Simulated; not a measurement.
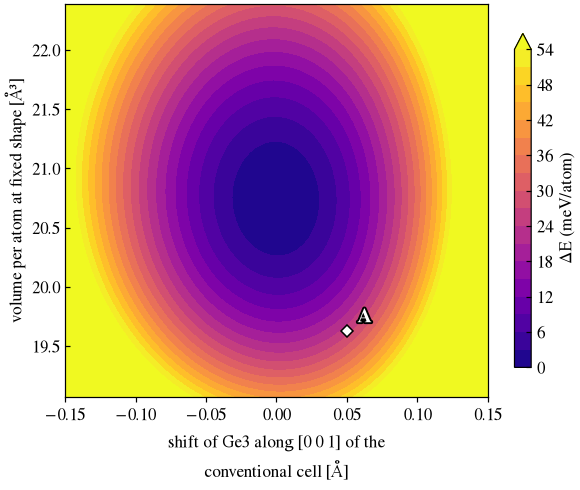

SiGe (P6_3mc, No. 186; 4 atoms in the cell). 
- The energy is mapped over a free internal coordinate and the cell.
- The first coordinate is: shift of Ge3 along [0 0 1] of the conventional cell, Cartesian (0 0 1), its symmetry partners moved as symmetry demands (measured in the relaxed cell); the second: volume per atom at fixed shape.
- Nothing is relaxed (all other coordinates fixed).
- Grid: 7 × 7 points.
- Points are written as (first, second).
- Energies are in meV/atom, from the lowest grid point.
- The band gap closes in part of the range.
- All numbers below come from DFT LDA, scalar-relativistic, plane waves, PAW. Settings: cutoff 420 eV, k-mesh 12×12×6 in the order of the run's cell vectors, gaussian smearing 0.03 eV, no spin polarisation.

The picture shows filled contours, one colour for all values above the top of the scale, the point A. Between grid points the surface is interpolated.

> Which way does the force act at A, and how strong is it?

A, at (0.05 Å, 19.62 Å³), is not a stationary point. The computed force is 350 meV/atom for each Å towards smaller values of the first coordinate and 33 meV/atom for each Å³ towards larger values of volume per atom at fixed shape.

PAW datasets: the set soft_1.

Time and hardware: the run behind this (4 atoms in its input) took 22 min (wall time) on one thread of Arm Neoverse N1. Launch command: `dft run input.yaml --threads 1 --pin off --max-ram 2048MiB --backend cpu --events-out ev --progress --plain --runs-dir out`. The host was shared with other jobs. The program was a development build.
